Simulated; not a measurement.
SiC

Input

```
crystal:
  lattice:
    - [3.0753564236, 0.0607382894, 0.0]
    - [-1.4850773102, 2.6329676438, 0.0]
    - [0.0, 0.0, 5.0481087552]
  atoms:
    - { symbol: Si, position: [0.3327138883, 0.6665824148, 0.4996034043] }
    - { symbol: Si, position: [0.6672861117, 0.3334175852, 0.9996034043] }
    - { symbol: C, position: [0.3280768777, 0.6671258015, 0.8753965957] }
    - { symbol: C, position: [0.6719231223, 0.3328741985, 0.3753965957] }
kpoints:
  mp_grid: { grid: [6, 6, 4] }
  band_path:
    path:
      - [0.0, 0.0, 0.0]
      - [0.5, 0.0, 0.0]
      - [0.3333333333, 0.3333333333, 0.0]
      - [0.0, 0.0, 0.5]
      - [0.5, 0.0, 0.5]
      - [0.3333333333, 0.3333333333, 0.5]
      - [0.333333, 0.341146, 0.0]
    npoints: 1
hamiltonian:
  xc: hse06
scf:
  occupations: { method: fixed }
  n_extra_bands: 5
output:
  forces: true
  stress: true
  eigenvalues: true
  write_density: true
  write_potential: true
  elf: true
  volumetric_format: npy
```

Run with:

```sh
dft run input.yaml --threads 4 --pin off --max-ram 5529MiB --backend cpu --events-out ev --progress --plain --runs-dir out
```

Below, planes, directions and counts refer to the conventional cell (a = 3.02 Å, b = 5.05 Å, c = 3.08 Å, α = 90.00°, β = 118.29°, γ = 90.00°).

Space group P2₁; a cell that goes back to a database of computed crystals (as listed there, or changed since), not necessarily the ambient phase; started from the database structure prototype, which need not be the ambient phase; changed on purpose from its base cell (shear xy strain +4.0%).

Computed with an electronic-structure code, DFT, HSE06, plane waves, PAW.

Q: What can the converged valence pseudo-density and electron localisation function tell about the bonding?

A: Si–C (1.87 Å): the density is about 0.92 e/Å³ at the midpoint; the ELF peaks at about 0.95 between the atoms: a shared electron pair.

Q: Does the calculation make it a metal, or give it a gap?

A: It is gapped, with a Kohn–Sham gap of 3.0 eV on the k-point mesh, an upper bound to the gap of this method.

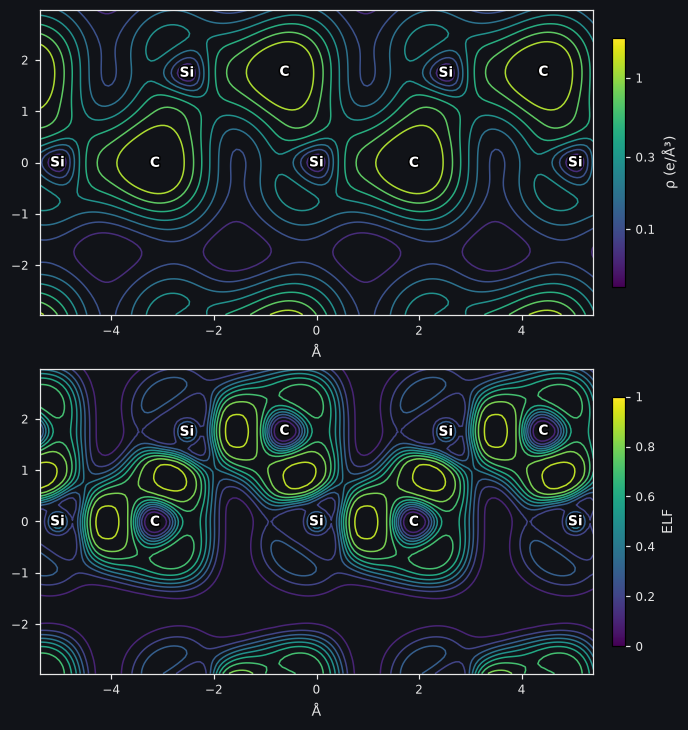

Computed valence pseudo-density and electron localisation function on the (101) plane of the conventional cell, in this order. 

The density is the valence pseudo-density of a PAW calculation; it isn't the true density close to the nuclei.

Run time: the HSE06 single point behind this (4 atoms in its input) needed 34 s of wall time on 4 threads of Arm Neoverse V1, with a peak memory of 1.2 GiB. The host was shared, and the program was a development build.
